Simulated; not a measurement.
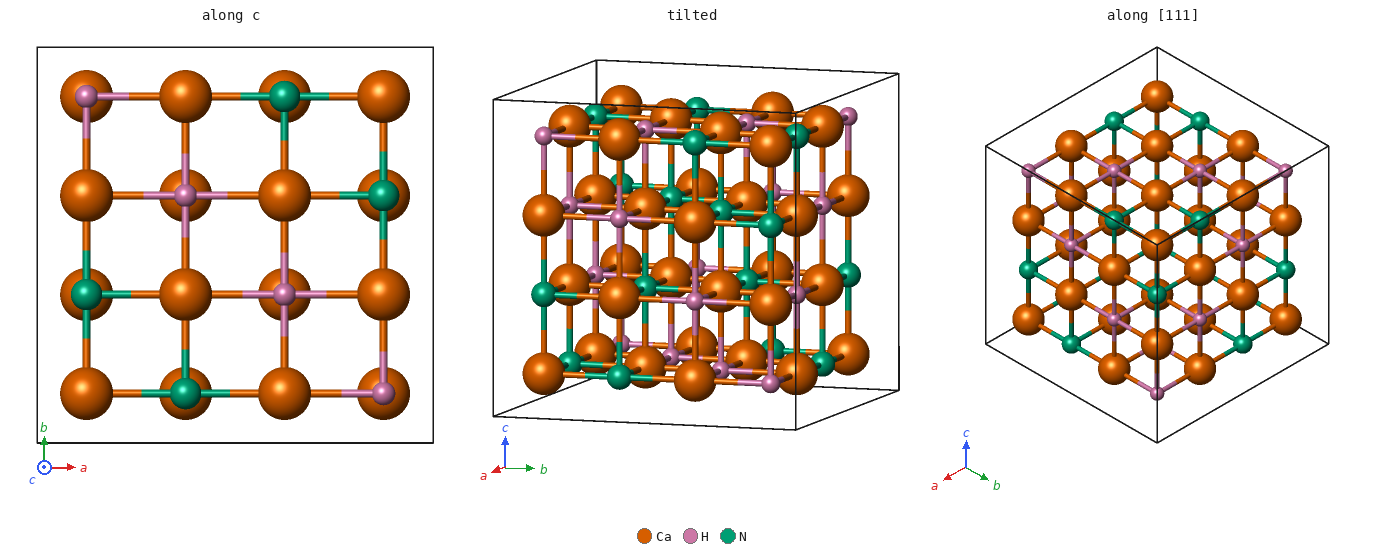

The image is a ball-and-stick drawing of a crystal, viewed along the c axis, slightly off an axis and along [111]. The outline marks the conventional unit cell.

Lattice parameters: a = 10.13 Å, b = 10.13 Å, c = 10.13 Å, α = 90.00°, β = 90.00°, γ = 90.00°.

The composition is Ca$_{2}$HN.

> Identify the Bravais lattice.

Face-centred cubic.

> What is Ca bonded to?

Each Ca has three H and three N in an octahedral arrangement (about 2.5 Å to H, 2.5 Å to N).

> What does the coordination shell of N look like?

Each N has six Ca in an octahedral arrangement at about 2.5 Å.

> In how many dimensions do the bonds extend?

The bonds build a three-dimensional framework.

It goes back to a structure as deposited in the Crystallography Open Database. Earlier steps of the study may have refined or changed the cell and positions. It went into a calculation with the program.

At this level of theory the cell isn't at rest (stretched, at -5 GPa and force components up to 1.6 eV/Å), so its distances can differ from those at equilibrium, the more so the softer the solid.

Time and hardware: a run of the calculation behind this (16 atoms in its input) took 12 s (wall time) on one thread of Intel Xeon Platinum 8375C (Ice Lake). Command: `dft run input.yaml --threads 1 --pin off --max-ram 2560MiB --backend cpu --events-out ev --progress --plain --runs-dir out`. The host was shared, so the time is rough. The program was a development build.
